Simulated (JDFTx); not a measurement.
# GaBi: 7 runs along one coordinate

System: GaBi (F-43m, 2 atoms in the cell).
Method: Kohn-Sham DFT of a periodic cell, PBE, PseudoDojo-SR-PBE-0.5-standard + PseudoDojo-SR-PBE-0.4.1-standard, no spin polarisation (JDFTx 1.7.0 (patched build)).

The 7 runs differ only in the geometry, by an even scaling of the cell at fixed fractional positions. The structure derives from a Materials Project entry.

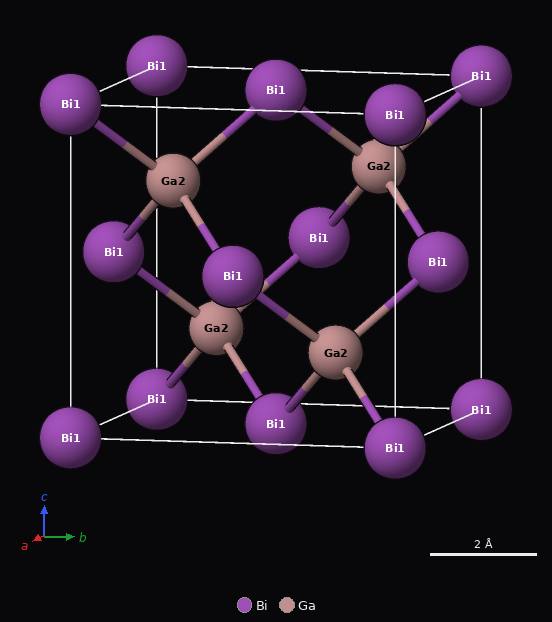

Figure 1. The structure of run 4 (ball-and-stick view of the cell 4 times as large as that of the calculation, set on its symmetry axes, seen slightly off an axis; atoms are numbered from 1 in the order of the input).

## Input of run 4
```
lattice \
    0.0000000000     6.0143637791     6.0143637791 \
    6.0143637791     0.0000000000     6.0143637791 \
    6.0143637791     6.0143637791     0.0000000000
coords-type Lattice
ion Bi     0.0000000000     0.0000000000     0.0000000000 1
ion Ga     0.7500000000     0.7500000000     0.7500000000 1

ion-species pseudo/Bi.upf
ion-species pseudo/Ga.upf
elec-cutoff 40 320
elec-ex-corr gga-PBE
kpoint-folding 7 7 7
elec-smearing Fermi 0.0018374661
elec-n-bands 21
electronic-SCF nIterations 100 energyDiffThreshold 1e-09
electronic-minimize nIterations 30 energyDiffThreshold 1e-7
forces-output-coords Cartesian

dump-name run.$VAR
dump End Ecomponents EigStats BandEigs Kpoints Forces Stress ElecDensity Dtot KEdensity
```

Command:
```bash
jdftx -c 1 -i GaBi.in -o GaBi.out
```

Run 6 differs from it as follows:
```diff
-    0.0000000000     6.0143637791     6.0143637791 \
-    6.0143637791     0.0000000000     6.0143637791 \
-    6.0143637791     6.0143637791     0.0000000000
+    0.0000000000     6.0935092208     6.0935092208 \
+    6.0935092208     0.0000000000     6.0935092208 \
+    6.0935092208     6.0935092208     0.0000000000
```

## Results, with one run withheld

| run | volume per atom (Å³) | free energy per atom, from the lowest run given (meV) | pressure (GPa) |
| --- | --- | --- | --- |
| 1 | 30.304 | 45.55 | 4.79 |
| 2 | 30.949 | 28.50 | 3.66 |
| 3 | 31.594 | 15.80 | 2.64 |
| 4 | 32.238 | 6.96 | 1.73 |
| 5 | 32.883 | 1.61 | 0.91 |
| 6 | 33.528 | ? | ? |
| 7 | 34.173 | 0.00 | −0.49 |

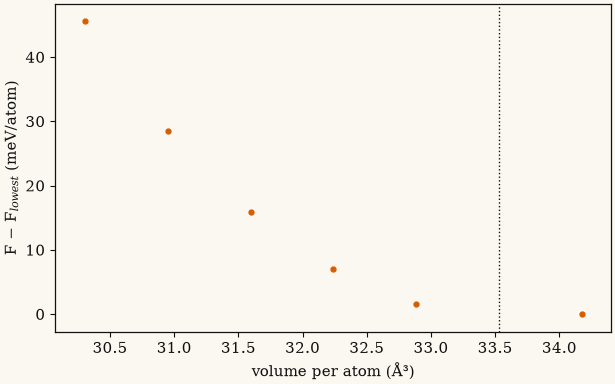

Figure 2. Free energy per atom of the runs given; the dotted line marks run 6.

Estimate the energy of run 6 from the others.

A cubic polynomial in V^(−2/3) (the Birch–Murnaghan form), fitted to the 6 runs given, misses them by at most 0.01 meV per atom. With x = V^(−2/3) − 0.09925 Å⁻², it reads F = 10.037 + 6332.1 x + 9.4117e+05 x² + 2.4369e+06 x³ (meV per atom). At run 6 it gives −0.61 meV per atom, and the run itself gives −0.60. The slope of the fit gives a pressure −dF/dV of 0.19 GPa there, and the run prints 0.17 GPa. The fit has its minimum at 33.703 Å³ per atom, where V d²F/dV² gives 35.6 GPa: the bulk modulus at this level, since symmetry fixes the shape and the positions.

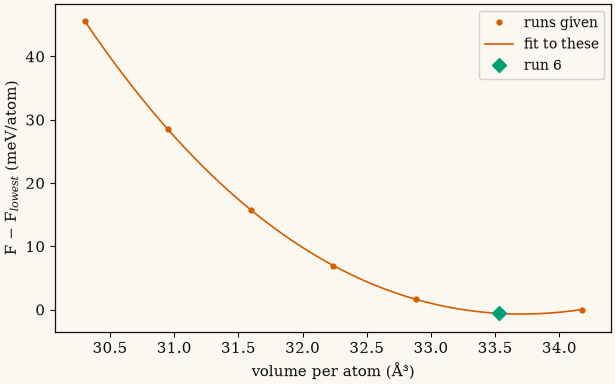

Figure 3. The fit and the withheld run.

## Some lines of the output (run 6)
```
[...]
unit cell volume = 452.514
     Etot =     -138.4638585522834546
        F =     -138.4640467786745717
	HOMO-LUMO gap: +0.005805
	Optical gap  : +0.017136 at state 1 ( [ +0.000000 +0.000000 +0.142857 ] spin 0 )
```

Notes: Spin–orbit coupling is left out, which matters for Bi.

Timing: 7 timed runs behind this (PBE equation of state; inputs of 2 atoms) needed 2.7 to 3.8 min of wall time each (median 3.8 min), on one thread of Arm Neoverse N1. The hosts were shared with other jobs, which can slow a run.
